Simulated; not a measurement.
**Single-point calculation of ZrO2 (part 1 of 2)**

- system: ZrO2 (slab, 21 atoms in the cell)
- method: DFT r2SCAN, scalar-relativistic, plane waves, PAW, no spin polarisation

The structure derives from an entry of the Crystallography Open Database. It belongs to a series of runs on one base structure; here: (1 1 0) slab cut from the bulk. Figures and captions count atoms from 1; the log counts them from 0 in places.

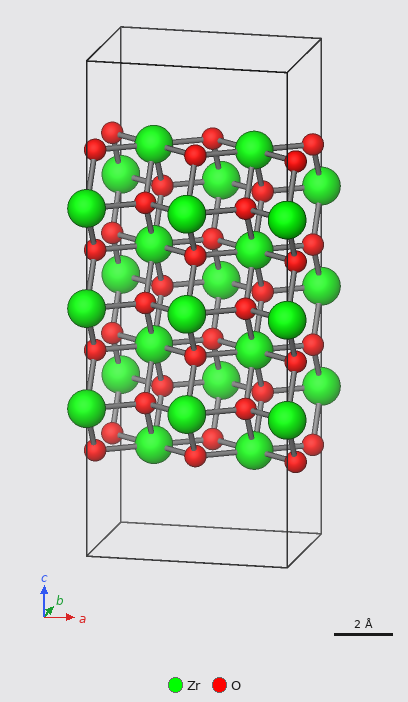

Fig. 1: The input geometry (ball-and-stick view of the 2 × 1 repeat of the cell, with the vacuum cut short, seen slightly off an axis). An atom can appear more than once, as a periodic image. Near neighbours in the periodic cell (some may lie outside the picture): Zr has 6 O at 2.20 Å; O has 3 Zr at 2.20 Å; Zr has 8 O at 2.20 Å; O has 4 Zr at 2.20 Å.

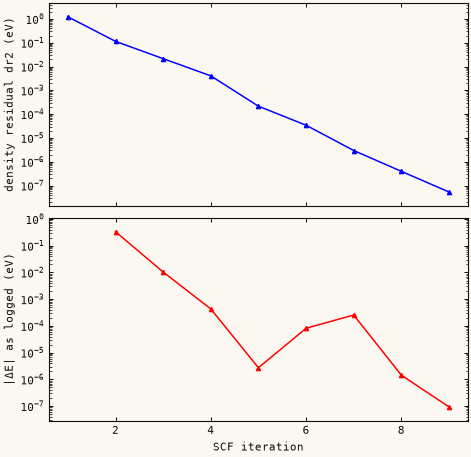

Fig. 2: Convergence of the self-consistent field: density residual dr2 and size of the energy change against the SCF iteration. The residual falls at every step.

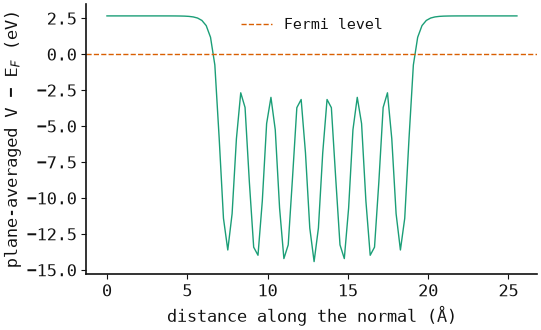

Fig. 3: Plane average of the electrostatic potential energy of an electron across the cell, from the Fermi level. The vacuum level lies 2.66 eV above the Fermi level.

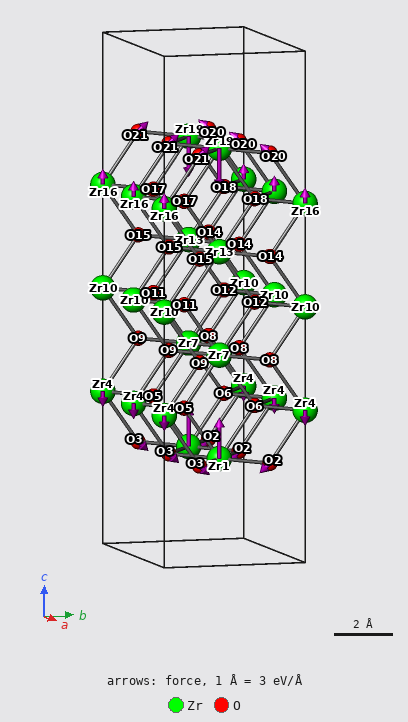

Fig. 4: Forces on the atoms as pink arrows (ball-and-stick view of the 2 × 1 repeat of the cell, with the vacuum cut short, seen slightly off an axis; atoms are numbered from 1 in the order of the input); the smallest are left out. The largest act on Zr1, Zr19 (4.28 eV/Å); Zr4, Zr16 (1.67 eV/Å); O2, O3, O20, O21 (1.52 eV/Å). The geometry is not a stationary point of this energy.

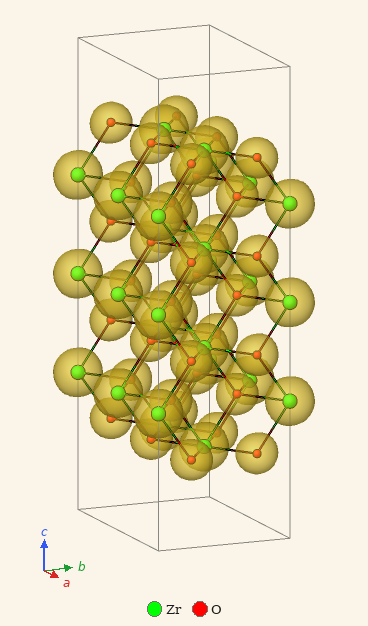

Fig. 5: Isosurface of the valence pseudo-density at 1 e/Å³ (yellow), seen slightly off an axis. Sticks mark near contacts. At this value the density breaks into separate islands; it holds about 65 % of the electrons treated as valence (semicore included). It is pinched off along the Zr–O (2.20 Å) contacts. On the grid the lowest density along these lines, outside the cores, is 0.53 e/Å³ (Zr–O, 2.20 Å). The plotted fields are those of the smooth pseudo-waves, so they aren't physical inside the PAW spheres.

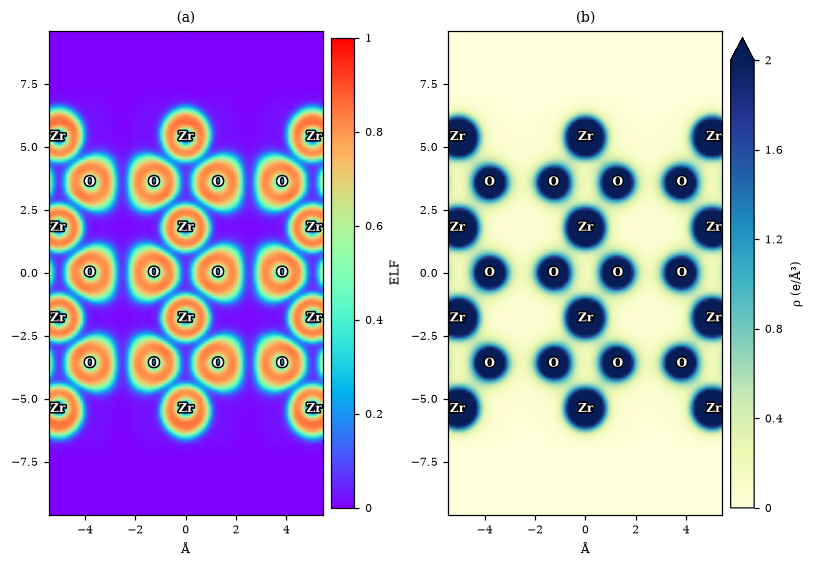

Fig. 6: (a) electron localisation function; (b) valence charge density (pseudo) on the (100) plane of the calculation cell, a cut from vacuum to vacuum. Zr–O (2.20 Å): ρ at the midpoint is about 0.54 e/Å³; the ELF peaks at about 0.85 in the valence shell of O, 0.7 Å from its nucleus, and drops to about 0.20 between the two atoms. The density dies away to nearly zero in the vacuum. The strong features right at Zr lie inside the PAW spheres (semicore, d or f shells) and say nothing about bonding.

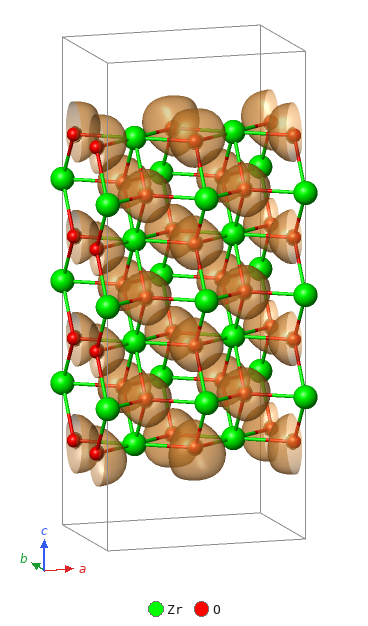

Fig. 7: Isosurface of the ELF at 0.6 (orange), seen slightly off an axis. Core shells and regions of very low density are left out. Sticks mark near contacts. Along the contacts the grid gives the following. Zr–O (2.20 Å): the ELF peaks at about 0.85 in the valence shell of O, 0.7 Å from its nucleus, and drops to about 0.20 between the two atoms.

The input that produced these results follows, with the program's output.

**The input**
```yaml
crystal:
  lattice:
    - [3.5987746938, 0.0, 0.0]
    - [0.0, 5.0894359798, 0.0]
    - [0.0, 0.0, 25.7963240813]
  atoms:
    - { symbol: Zr, position: [0.5, 0.5, 0.2907390982] }
    - { symbol: O, position: [0.0, 0.75, 0.2907390982] }
    - { symbol: O, position: [0.0, 0.25, 0.2907390982] }
    - { symbol: Zr, position: [0.0, 0.0, 0.3604927321] }
    - { symbol: O, position: [0.5, 0.25, 0.3604927321] }
    - { symbol: O, position: [0.5, 0.75, 0.3604927321] }
    - { symbol: Zr, position: [0.5, 0.5, 0.4302463661] }
    - { symbol: O, position: [0.0, 0.75, 0.4302463661] }
    - { symbol: O, position: [0.0, 0.25, 0.4302463661] }
    - { symbol: Zr, position: [0.0, 0.0, 0.5] }
    - { symbol: O, position: [0.5, 0.25, 0.5] }
    - { symbol: O, position: [0.5, 0.75, 0.5] }
    - { symbol: Zr, position: [0.5, 0.5, 0.5697536339] }
    - { symbol: O, position: [0.0, 0.75, 0.5697536339] }
    - { symbol: O, position: [0.0, 0.25, 0.5697536339] }
    - { symbol: Zr, position: [0.0, 0.0, 0.6395072679] }
    - { symbol: O, position: [0.5, 0.25, 0.6395072679] }
    - { symbol: O, position: [0.5, 0.75, 0.6395072679] }
    - { symbol: Zr, position: [0.5, 0.5, 0.7092609018] }
    - { symbol: O, position: [0.0, 0.75, 0.7092609018] }
    - { symbol: O, position: [0.0, 0.25, 0.7092609018] }
basis:
  ecutwfc: 500
kpoints:
  mp_grid: { grid: [7, 5, 1] }
hamiltonian:
  xc: r2scan
scf:
  occupations: { method: gaussian, width: 0.05 }
output:
  forces: true
  stress: true
  eigenvalues: true
  write_density: true
  write_potential: true
  elf: true
  volumetric_format: npy
efield:
  axis: 3
  dipole_correction: true
  ramp_width: 0.04
```

Launched with:
```bash
dft run input.yaml --threads 2 --pin off --max-ram 5120MiB --backend cpu --events-out ev --progress --plain --runs-dir out
```

**The program's output**
```
Engine: dft, x86_64-unknown-linux-gnu
Pseudopotentials: kind: paw
Pseudopotential: Zr, paw, valence charge 12, recommended cutoff 500 eV (meta_gga), Zr.paw
Pseudopotential: O, paw, valence charge 6, recommended cutoff 500 eV (meta_gga), O.paw
Functional definition: r2SCAN
  parameter k0 = 0.174
  parameter k1 = 0.065
  parameter a1 = 4.9479
  exchange = r2scan_x(k0 = k0, k1 = k1, a1 = a1)
  correlation = r2scan_c
Crystal: 21 atoms, lattice volume = 472.479 Å³
Basis set: ecut = 500 eV, 12025 PW (Γ), exchange–correlation on 108×160×768 points (64 copies of the dense FFT grid, shifted against one another)
Bands: 105, of which v1, the nominal top of the filled ones, is band 84 counted from 1 (83 counted from 0)
Symmetry: 4 space group operations
k-points: 12 of 35
Non-local potential: Zr, projectors of the file, l = 0: 3, l = 1: 2, l = 2: 2, l = 3: 2
Non-local potential: O, projectors of the file, l = 0: 2, l = 1: 2, l = 2: 1
PAW form: soft (Blöchl's): semilocal exchange-correlation on the pseudo side does not see the compensation charge
PAW frozen core: Zr, regenerated for the run's functional (the file was generated under x = pbe(κ = 0.804, μ = 0.2195149727645171), c = pbe(β = 0.06672455060314922))
PAW frozen core: O, regenerated for the run's functional (the file was generated under x = pbe(κ = 0.804, μ = 0.2195149727645171), c = pbe(β = 0.06672455060314922))
PAW one-centre angular grid: Zr, 590 points (default); XC on 160 Gauss nodes
PAW one-centre angular grid: O, 302 points (default); XC on 160 Gauss nodes
Initial density: superposition of atomic densities (neutral atoms: chi_scale 0, normalization atom), corrected by the library's trained network
Initial wavefunctions: pseudopotential atomic-orbital guess
Functional: x = r2scan, c = r2scan; τ floored in thin density (d = 2e-4 eV/Å³)
```

The r2SCAN single point behind this (21 atoms in its input) took 46 s (wall time) on 2 threads of Intel Xeon 6975P-C (Granite Rapids), with a peak memory of 1.9 GiB. The host was shared with other jobs. The program was a development build.
